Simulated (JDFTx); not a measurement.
## Geometry relaxation of CoCl₂ (part 3 of 4)

The same run, continued: CoCl₂ (R-3m, 3 atoms in the cell); Kohn-Sham DFT of a periodic cell, LDA, PseudoDojo-SR-LDA-0.4.1-standard, spin-polarised (JDFTx 1.7.0 (patched build)); cutoff 1306.15 eV, 4×4×4 k-mesh, fermi-dirac of 0.05 eV, collinear spins. The structure derives from an entry of the Crystallography Open Database. The settings are looser than a standard set-up, so the numbers are not reference values.

Geometry of the input (Å; fractional positions):
```
1.7765  1.0257  5.7863
-1.7765  1.0257  5.7863
0.0000  -2.0513  5.7863
Co 0.0000  0.0000  0.0000
Cl 0.4109  0.4109  0.4109
Cl 0.5891  0.5891  0.5891
```

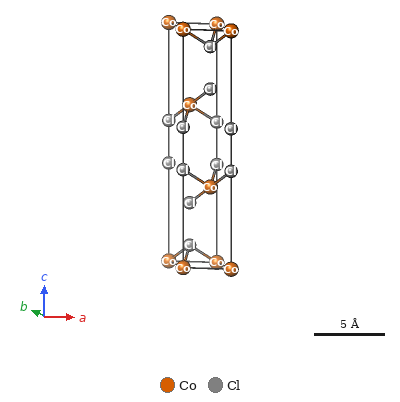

Figure 1. The starting structure (ball-and-stick view of the cell 3 times as large as that of the calculation, set on its symmetry axes, seen slightly off an axis). An atom can appear more than once, as a periodic image.

### What the program printed, continued
```
-------- Electronic minimization -----------
Will mix electronic density at each iteration.
	FillingsUpdate:  mu: +0.231463550  nElectrons: 31.000000  magneticMoment: [ Abs: 2.94815  Tot: +2.93674 ]
	FillingsUpdate:  mu: +0.227841363  nElectrons: 31.000000  magneticMoment: [ Abs: 2.93535  Tot: +2.92354 ]
SCF: Cycle:  0   F: -172.788964699013860   dF: -2.704e-04   |Residual|: 5.198e-03   |deigs|: 1.641e-04
	FillingsUpdate:  mu: +0.229275176  nElectrons: 31.000000  magneticMoment: [ Abs: 2.94260  Tot: +2.92785 ]
SCF: Cycle:  1   F: -172.789047637640920   dF: -8.294e-05   |Residual|: 7.812e-03   |deigs|: 9.510e-04
	FillingsUpdate:  mu: +0.229014480  nElectrons: 31.000000  magneticMoment: [ Abs: 2.94752  Tot: +2.93143 ]
[... 10 further cycles ...]
SCF: Cycle: 12   F: -172.789074870622613   dF: -4.269e-10   |Residual|: 3.537e-06   |deigs|: 1.114e-06
	FillingsUpdate:  mu: +0.229146123  nElectrons: 31.000000  magneticMoment: [ Abs: 2.96977  Tot: +2.95658 ]
SCF: Cycle: 13   F: -172.789074870792064   dF: -1.695e-10   |Residual|: 1.575e-06   |deigs|: 2.654e-06
SCF: Converged (|Delta E|<1.000000e-09 for 2 iters).

Setting wave functions to eigenvectors of Hamiltonian
# Lattice vectors:
R =
[      3.18271     -3.18271            0  ]
[      1.83754      1.83754     -3.67508  ]
[      11.2952      11.2952      11.2952  ]
unit cell volume = 396.35

# Strain tensor in Cartesian coordinates:
[   -0.0519451            0            0  ]
[            0   -0.0519451            0  ]
[            0            0     0.032978  ]

# Stress tensor in Cartesian coordinates [Eh/a0^3]:
[ -1.99248e-06            0            0  ]
[            0 -1.99248e-06            0  ]
[            0            0  -1.9768e-05  ]

# Ionic positions in lattice coordinates:
ion Co  -0.000000000000000   0.000000000000000   0.000000000000000 1
ion Cl   0.406642968563566   0.406642968563566   0.406642968563566 1
ion Cl   0.593357031436434   0.593357031436434   0.593357031436434 1

# Forces in Cartesian coordinates:
force Co  -0.000000000000000   0.000000000000000   0.000000000000000 1
force Cl  -0.000000000000002   0.000000000000001  -0.000281954651552 1
force Cl   0.000000000000004   0.000000000000000   0.000281954651551 1

# Energy components:
   Eewald =      -79.0377844493452244
       EH =       81.7361858224707305
     Eloc =     -215.9903328192873744
      Enl =      -14.9153397536526615
      Exc =      -36.7388096694329747
 Exc_core =       12.8939710838530903
       KE =       79.2649879996195779
-------------------------------------
     Etot =     -172.7871217857748434
       TS =        0.0019530850172337
-------------------------------------
        F =     -172.7890748707920636

LatticeMinimize: Iter:   6  F: -172.789074870792064  |grad|_K:  1.124e-03  alpha:  1.000e+00  linmin: -6.050e-01

#--- Lowdin population analysis ---
# oxidation-state Co +0.875
# magnetic-moments Co +2.361
# oxidation-state Cl -0.337 -0.337
# magnetic-moments Cl +0.302 +0.302

-------- Electronic minimization -----------
Will mix electronic density at each iteration.
	FillingsUpdate:  mu: +0.229146123  nElectrons: 31.000000  magneticMoment: [ Abs: 2.98784  Tot: +2.97456 ]
	FillingsUpdate:  mu: +0.225714788  nElectrons: 31.000000  magneticMoment: [ Abs: 2.96978  Tot: +2.95658 ]
SCF: Cycle:  0   F: -172.789085322169285   dF: -4.202e-06   |Residual|: 1.651e-03   |deigs|: 7.149e-06
	FillingsUpdate:  mu: +0.226352956  nElectrons: 31.000000  magneticMoment: [ Abs: 2.97260  Tot: +2.95864 ]
SCF: Cycle:  1   F: -172.789091963342486   dF: -6.641e-06   |Residual|: 3.081e-03   |deigs|: 4.284e-04
	FillingsUpdate:  mu: +0.226242367  nElectrons: 31.000000  magneticMoment: [ Abs: 2.97400  Tot: +2.95965 ]
[... 7 further cycles ...]
SCF: Cycle:  9   F: -172.789095916906206   dF: -6.627e-10   |Residual|: 9.087e-06   |deigs|: 1.362e-06
	FillingsUpdate:  mu: +0.226137468  nElectrons: 31.000000  magneticMoment: [ Abs: 2.98141  Tot: +2.96799 ]
SCF: Cycle: 10   F: -172.789095917121159   dF: -2.150e-10   |Residual|: 3.240e-06   |deigs|: 1.728e-06
SCF: Converged (|Delta E|<1.000000e-09 for 2 iters).

Setting wave functions to eigenvectors of Hamiltonian
# Lattice vectors:
R =
[       3.1858      -3.1858            0  ]
[      1.83932      1.83932     -3.67864  ]
[      11.3419      11.3419      11.3419  ]
unit cell volume = 398.761

# Strain tensor in Cartesian coordinates:
[   -0.0510267            0            0  ]
[            0   -0.0510267            0  ]
[            0            0      0.03725  ]

# Stress tensor in Cartesian coordinates [Eh/a0^3]:
[  8.64569e-06            0            0  ]
[            0  8.64569e-06            0  ]
[            0            0 -6.16421e-06  ]

# Ionic positions in lattice coordinates:
ion Co  -0.000000000000000   0.000000000000000   0.000000000000000 1
ion Cl   0.406592491167592   0.406592491167592   0.406592491167592 1
ion Cl   0.593407508832408   0.593407508832408   0.593407508832408 1

# Forces in Cartesian coordinates:
force Co  -0.000000000000000  -0.000000000000000   0.000000000000000 1
force Cl   0.000000000000002   0.000000000000001  -0.001037572048254 1
force Cl   0.000000000000000  -0.000000000000003   0.001037572048254 1

# Energy components:
   Eewald =      -78.7048754006861060
       EH =       81.9835880025590740
     Eloc =     -216.5650005202370778
      Enl =      -14.9168905446494513
      Exc =      -36.7348686375569997
 Exc_core =       12.8939710788390300
       KE =       79.2569145010907903
-------------------------------------
     Etot =     -172.7871615206407228
       TS =        0.0019343964804266
-------------------------------------
        F =     -172.7890959171211591

LatticeMinimize: Iter:   7  F: -172.789095917121159  |grad|_K:  1.637e-03  alpha:  1.000e+00  linmin: -2.497e-01

#--- Lowdin population analysis ---
# oxidation-state Co +0.878
# magnetic-moments Co +2.371
# oxidation-state Cl -0.339 -0.339
# magnetic-moments Cl +0.303 +0.303

-------- Electronic minimization -----------
Will mix electronic density at each iteration.
	FillingsUpdate:  mu: +0.226137468  nElectrons: 31.000000  magneticMoment: [ Abs: 2.99349  Tot: +2.98002 ]
	FillingsUpdate:  mu: +0.224154436  nElectrons: 31.000000  magneticMoment: [ Abs: 2.98128  Tot: +2.96798 ]
SCF: Cycle:  0   F: -172.789101233658585   dF: -8.375e-06   |Residual|: 1.026e-03   |deigs|: 1.018e-05
	FillingsUpdate:  mu: +0.224366954  nElectrons: 31.000000  magneticMoment: [ Abs: 2.98111  Tot: +2.96798 ]
SCF: Cycle:  1   F: -172.789102917587854   dF: -1.684e-06   |Residual|: 1.317e-03   |deigs|: 1.526e-04
	FillingsUpdate:  mu: +0.224265303  nElectrons: 31.000000  magneticMoment: [ Abs: 2.98188  Tot: +2.96847 ]
[... 5 further cycles ...]
SCF: Cycle:  7   F: -172.789103786069717   dF: -8.111e-10   |Residual|: 2.436e-05   |deigs|: 3.995e-06
	FillingsUpdate:  mu: +0.224200762  nElectrons: 31.000000  magneticMoment: [ Abs: 2.98349  Tot: +2.97019 ]
SCF: Cycle:  8   F: -172.789103786464608   dF: -3.949e-10   |Residual|: 8.959e-06   |deigs|: 1.363e-06
SCF: Converged (|Delta E|<1.000000e-09 for 2 iters).

Setting wave functions to eigenvectors of Hamiltonian
# Lattice vectors:
R =
[      3.18937     -3.18937            0  ]
[      1.84139      1.84139     -3.68277  ]
[      11.3623      11.3623      11.3623  ]
unit cell volume = 400.377

# Strain tensor in Cartesian coordinates:
[   -0.0499613            0            0  ]
[            0   -0.0499613            0  ]
[            0            0    0.0391202  ]

# Stress tensor in Cartesian coordinates [Eh/a0^3]:
[  1.30726e-05            0            0  ]
[            0  1.30726e-05            0  ]
[            0            0  -3.2265e-06  ]

# Ionic positions in lattice coordinates:
ion Co  -0.000000000000000   0.000000000000000   0.000000000000000 1
ion Cl   0.406389008613792   0.406389008613792   0.406389008613792 1
ion Cl   0.593610991386208   0.593610991386208   0.593610991386208 1

# Forces in Cartesian coordinates:
force Co   0.000000000000000   0.000000000000000   0.000000000000000 1
force Cl   0.000000000000002   0.000000000000001  -0.001035989267750 1
force Cl  -0.000000000000002  -0.000000000000004   0.001035989267751 1

# Energy components:
   Eewald =      -78.4328486394458082
       EH =       82.1996647213807421
     Eloc =     -217.0512206357797709
      Enl =      -14.9173708647566983
      Exc =      -36.7333962306626844
 Exc_core =       12.8939710728543506
       KE =       79.2540294302790187
-------------------------------------
     Etot =     -172.7871711461308166
       TS =        0.0019326403337874
-------------------------------------
        F =     -172.7891037864646080

LatticeMinimize: Iter:   8  F: -172.789103786464608  |grad|_K:  1.773e-03  alpha:  1.000e+00  linmin: -6.377e-02

#--- Lowdin population analysis ---
# oxidation-state Co +0.879
# magnetic-moments Co +2.373
# oxidation-state Cl -0.340 -0.340
# magnetic-moments Cl +0.303 +0.303

-------- Electronic minimization -----------
Will mix electronic density at each iteration.
	FillingsUpdate:  mu: +0.224200762  nElectrons: 31.000000  magneticMoment: [ Abs: 2.99849  Tot: +2.98513 ]
	FillingsUpdate:  mu: +0.200829990  nElectrons: 31.000000  magneticMoment: [ Abs: 2.98360  Tot: +2.97021 ]
SCF: Cycle:  0   F: -172.734277164288898   dF: +4.672e-02   |Residual|: 2.021e-01   |deigs|: 6.865e-04
	FillingsUpdate:  mu: +0.241766486  nElectrons: 31.000000  magneticMoment: [ Abs: 2.66740  Tot: +2.64803 ]
SCF: Cycle:  1   F: -172.760107700096938   dF: -2.583e-02   |Residual|: 2.440e-01   |deigs|: 3.534e-02
	FillingsUpdate:  mu: +0.220928463  nElectrons: 31.000000  magneticMoment: [ Abs: 2.72095  Tot: +2.72066 ]
[... 16 further cycles ...]
SCF: Cycle: 18   F: -172.789145429141570   dF: -7.770e-10   |Residual|: 2.630e-06   |deigs|: 4.235e-07
	FillingsUpdate:  mu: +0.222018206  nElectrons: 31.000000  magneticMoment: [ Abs: 2.97624  Tot: +2.96309 ]
SCF: Cycle: 19   F: -172.789145429805188   dF: -6.636e-10   |Residual|: 1.046e-06   |deigs|: 3.233e-07
SCF: Converged (|Delta E|<1.000000e-09 for 2 iters).

Setting wave functions to eigenvectors of Hamiltonian
# Lattice vectors:
R =
[      3.18669     -3.18669            0  ]
[      1.83984      1.83984     -3.67967  ]
[      11.4387      11.4387      11.4387  ]
unit cell volume = 402.389

# Strain tensor in Cartesian coordinates:
[   -0.0507613            0            0  ]
[            0   -0.0507613            0  ]
[            0            0    0.0461017  ]

# Stress tensor in Cartesian coordinates [Eh/a0^3]:
[  4.52947e-06            0            0  ]
[            0  4.52947e-06            0  ]
[            0            0 -5.88591e-06  ]

# Ionic positions in lattice coordinates:
ion Co  -0.000000000000000   0.000000000000000   0.000000000000000 1
ion Cl   0.405707882053115   0.405707882053114   0.405707882053115 1
ion Cl   0.594292117946885   0.594292117946885   0.594292117946885 1

# Forces in Cartesian coordinates:
force Co   0.000000000000000  -0.000000000000000   0.000000000000000 1
force Cl   0.000000000000004   0.000000000000005   0.000000469331609 1
force Cl   0.000000000000000  -0.000000000000005  -0.000000469331609 1

# Energy components:
   Eewald =      -77.4996449425135125
       EH =       83.0604244655027770
     Eloc =     -218.8486705424588195
      Enl =      -14.9162460187476871
      Exc =      -36.7355007815521049
 Exc_core =       12.8939710451572047
       KE =       79.2584665155095109
-------------------------------------
     Etot =     -172.7872002591026330
       TS =        0.0019451707025443
-------------------------------------
        F =     -172.7891454298051883

LatticeMinimize: Iter:   9  F: -172.789145429805188  |grad|_K:  4.649e-04  alpha:  1.000e+00  linmin: -1.615e-01

#--- Lowdin population analysis ---
# oxidation-state Co +0.877
# magnetic-moments Co +2.367
# oxidation-state Cl -0.338 -0.338
# magnetic-moments Cl +0.303 +0.303

-------- Electronic minimization -----------
Will mix electronic density at each iteration.
	FillingsUpdate:  mu: +0.222018206  nElectrons: 31.000000  magneticMoment: [ Abs: 2.97512  Tot: +2.96198 ]
	FillingsUpdate:  mu: +0.222171930  nElectrons: 31.000000  magneticMoment: [ Abs: 2.97626  Tot: +2.96309 ]
SCF: Cycle:  0   F: -172.789148934182975   dF: -1.178e-06   |Residual|: 4.299e-04   |deigs|: 7.019e-07
	FillingsUpdate:  mu: +0.222199743  nElectrons: 31.000000  magneticMoment: [ Abs: 2.97570  Tot: +2.96264 ]
SCF: Cycle:  1   F: -172.789149191954692   dF: -2.578e-07   |Residual|: 2.157e-04   |deigs|: 2.565e-05
	FillingsUpdate:  mu: +0.222194045  nElectrons: 31.000000  magneticMoment: [ Abs: 2.97562  Tot: +2.96248 ]
[... 4 further cycles ...]
SCF: Cycle:  6   F: -172.789149270897497   dF: -7.149e-10   |Residual|: 1.200e-05   |deigs|: 1.376e-06
	FillingsUpdate:  mu: +0.222218623  nElectrons: 31.000000  magneticMoment: [ Abs: 2.97569  Tot: +2.96244 ]
SCF: Cycle:  7   F: -172.789149271197061   dF: -2.996e-10   |Residual|: 4.632e-06   |deigs|: 2.065e-06
SCF: Converged (|Delta E|<1.000000e-09 for 2 iters).

Setting wave functions to eigenvectors of Hamiltonian
# Lattice vectors:
R =
[      3.18465     -3.18465            0  ]
[      1.83866      1.83866     -3.67732  ]
[       11.449       11.449       11.449  ]
unit cell volume = 402.238

# Strain tensor in Cartesian coordinates:
[   -0.0513681            0            0  ]
[            0   -0.0513681            0  ]
[            0            0    0.0470483  ]

# Stress tensor in Cartesian coordinates [Eh/a0^3]:
[  2.58506e-06            0            0  ]
[            0  2.58506e-06            0  ]
[            0            0 -5.30593e-06  ]

# Ionic positions in lattice coordinates:
ion Co  -0.000000000000000   0.000000000000000   0.000000000000000 1
ion Cl   0.405704052185306   0.405704052185306   0.405704052185306 1
ion Cl   0.594295947814694   0.594295947814694   0.594295947814694 1

# Forces in Cartesian coordinates:
force Co   0.000000000000000  -0.000000000000000  -0.000000000000000 1
force Cl   0.000000000000004   0.000000000000008   0.000002081002543 1
force Cl  -0.000000000000002  -0.000000000000006  -0.000002081002544 1

# Energy components:
   Eewald =      -77.4353429817356584
       EH =       83.1291162792980316
     Eloc =     -218.9822425656307985
      Enl =      -14.9160605191016558
      Exc =      -36.7359497052399888
 Exc_core =       12.8939710405697969
       KE =       79.2593043837456577
-------------------------------------
     Etot =     -172.7872040680946384
       TS =        0.0019452031024366
-------------------------------------
        F =     -172.7891492711970614

LatticeMinimize: Iter:  10  F: -172.789149271197061  |grad|_K:  3.442e-04  alpha:  1.000e+00  linmin: -9.732e-01

#--- Lowdin population analysis ---
# oxidation-state Co +0.877
# magnetic-moments Co +2.367
# oxidation-state Cl -0.338 -0.338
# magnetic-moments Cl +0.303 +0.303

-------- Electronic minimization -----------
Will mix electronic density at each iteration.
	FillingsUpdate:  mu: +0.222218623  nElectrons: 31.000000  magneticMoment: [ Abs: 2.97634  Tot: +2.96309 ]
	FillingsUpdate:  mu: +0.221989033  nElectrons: 31.000000  magneticMoment: [ Abs: 2.97574  Tot: +2.96244 ]
SCF: Cycle:  0   F: -172.789151952414386   dF: -3.834e-06   |Residual|: 6.995e-04   |deigs|: 2.498e-06
	FillingsUpdate:  mu: +0.222129160  nElectrons: 31.000000  magneticMoment: [ Abs: 2.97529  Tot: +2.96204 ]
SCF: Cycle:  1   F: -172.789153340442226   dF: -1.388e-06   |Residual|: 7.046e-04   |deigs|: 1.023e-04
	FillingsUpdate:  mu: +0.222086949  nElectrons: 31.000000  magneticMoment: [ Abs: 2.97572  Tot: +2.96226 ]
[... 5 further cycles ...]
SCF: Cycle:  7   F: -172.789153700560149   dF: -9.905e-10   |Residual|: 2.184e-05   |deigs|: 5.533e-06
	FillingsUpdate:  mu: +0.222134962  nElectrons: 31.000000  magneticMoment: [ Abs: 2.97669  Tot: +2.96323 ]
SCF: Cycle:  8   F: -172.789153701178606   dF: -6.185e-10   |Residual|: 6.747e-06   |deigs|: 1.434e-06
SCF: Converged (|Delta E|<1.000000e-09 for 2 iters).

Setting wave functions to eigenvectors of Hamiltonian
# Lattice vectors:
R =
[      3.18175     -3.18175            0  ]
[      1.83698      1.83698     -3.67396  ]
[      11.4725      11.4725      11.4725  ]
unit cell volume = 402.326

# Strain tensor in Cartesian coordinates:
[   -0.0522332            0            0  ]
[            0   -0.0522332            0  ]
[            0            0    0.0491898  ]

# Stress tensor in Cartesian coordinates [Eh/a0^3]:
[   8.8751e-07            0            0  ]
[            0   8.8751e-07            0  ]
[            0            0 -2.35226e-06  ]

# Ionic positions in lattice coordinates:
ion Co  -0.000000000000000   0.000000000000000   0.000000000000000 1
ion Cl   0.405702286551600   0.405702286551600   0.405702286551600 1
ion Cl   0.594297713448400   0.594297713448400   0.594297713448400 1

# Forces in Cartesian coordinates:
force Co   0.000000000000000  -0.000000000000000  -0.000000000000000 1
force Cl  -0.000000000000000  -0.000000000000005  -0.000109558042912 1
force Cl   0.000000000000002   0.000000000000004   0.000109558042914 1

# Energy components:
   Eewald =      -77.2914165363211509
       EH =       83.2686086363605682
     Eloc =     -219.2657015858705449
      Enl =      -14.9160188892901928
      Exc =      -36.7360593631732897
 Exc_core =       12.8939710296190935
       KE =       79.2594049654926778
-------------------------------------
     Etot =     -172.7872117431828372
       TS =        0.0019419579957564
-------------------------------------
        F =     -172.7891537011786056

LatticeMinimize: Iter:  11  F: -172.789153701178606  |grad|_K:  2.105e-04  alpha:  1.000e+00  linmin: -9.916e-01

#--- Lowdin population analysis ---
# oxidation-state Co +0.877
# magnetic-moments Co +2.367
# oxidation-state Cl -0.338 -0.338
# magnetic-moments Cl +0.303 +0.303
```

Launch command: `jdftx -c 2 -i CoCl2.in -o CoCl2.out`.
